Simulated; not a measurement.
GaSe (4 atoms in the cell), run with an electronic-structure code.

```
crystal:
  lattice:
    - [1.8861242996, 1.0889543721, 7.9354723346]
    - [-1.8861242996, 1.0889543721, 7.9354723346]
    - [0.0, -2.1779087441, 7.9354723346]
  atoms:
    - { symbol: Ga, position: [0.9485145495, 0.9485003257, 0.9484502534] }
    - { symbol: Ga, position: [0.0511063787, 0.0511203696, 0.0511744919] }
    - { symbol: Se, position: [0.2324927743, 0.2324811327, 0.2324213174] }
    - { symbol: Se, position: [0.4338862974, 0.433898172, 0.4339539373] }
basis:
  ecutwfc: 420
kpoints:
  mp_grid: { grid: [12, 12, 12] }
hamiltonian:
  xc: pbe
  dispersion: d3bj
scf:
  occupations: { method: gaussian, width: 2.0 }
  max_iter: 80
output:
  forces: true
  eigenvalues: true
  stress: true
```

Launched with:
```bash
dft run input.yaml --threads 4 --pin off --max-ram 9216MiB --backend cpu --events-out ev --progress --plain --runs-dir out
```

Q: Will this run converge, and how?

A: Converged, in 8 iterations. The residual falls at every step. The input holds a fault (a smearing of electronvolts). The SCF closed all the same, which doesn't make the results meaningful for the real system.

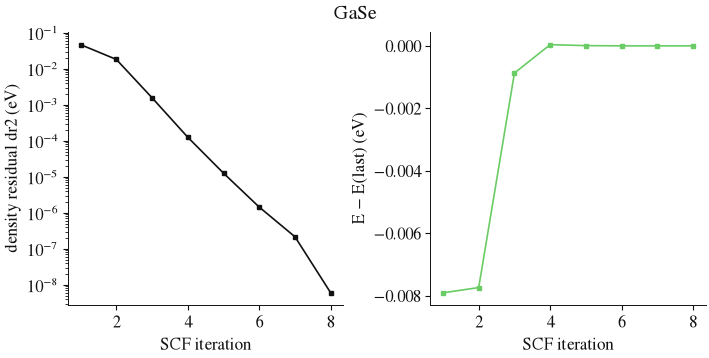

SCF iterations of a calculation: density residual dr2, Harris–Foulkes energy less its last value. The starting density is a sum of atomic densities corrected by a trained network.

The run behind this (4 atoms in its input) took 2.5 min on 4 threads of Arm Neoverse N1, with a peak memory of 2.6 GiB. The host was shared, so the time is rough. The program was a development build.
